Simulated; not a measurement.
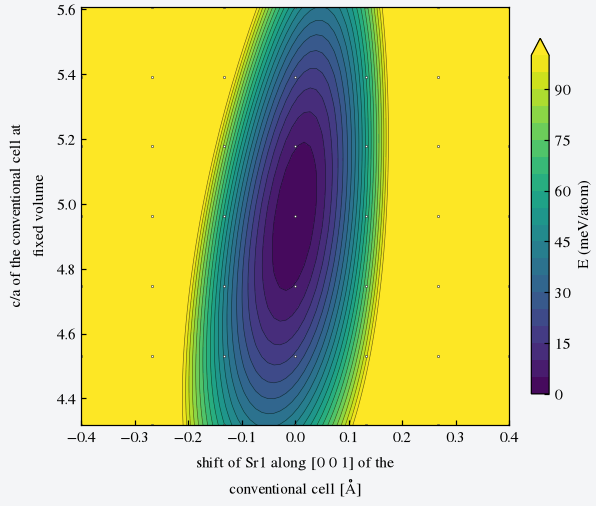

Sr₂HN (R-3m, No. 166; 4 atoms in the cell). The energy is mapped over a free internal coordinate and the cell. Coordinates scanned: (1) shift of Sr1 along [0 0 1] of the conventional cell, Cartesian (0 0 1), its symmetry partners moved as symmetry demands (measured in the relaxed cell); (2) c/a of the conventional cell at fixed volume. Nothing is relaxed (all other coordinates fixed). The grid has 7 × 7 points. Points are written as (first, second). Energies: meV/atom, counted from the lowest grid point. The band gap closes in part of the range. All numbers below come from DFT LDA, scalar-relativistic, plane waves, PAW. Settings: cutoff 520 eV, k-mesh 9×9×9, gaussian smearing 0.05 eV, no spin polarisation.

In the figure: filled contours, dots at the grid points, one colour for all values above the top of the scale. Between grid points the surface is interpolated.

Where is the minimum, and how stiff is the well along each coordinate?

Answer. The interpolated minimum is at the first coordinate ≈ 0.000 Å, the second coordinate ≈ 4.963. The curvatures there are about 27 eV/Å² and 0.93 eV, with a cross term of about −2.1 eV/Å (per cell of 4 atoms). Round the minimum the valley is somewhat tilted: raising the first coordinate shifts the best value of the second coordinate upwards (coupling k₁₂/√(k₁₁k₂₂) about −0.4).

Time and hardware: the run behind this (4 atoms in its input) took 5.6 min of wall time on one thread of Arm Neoverse V2. Command: `dft run input.yaml --threads 1 --pin off --max-ram 2048MiB --backend cpu --events-out ev --progress --plain --runs-dir out`. The host was shared, and the program was a development build.
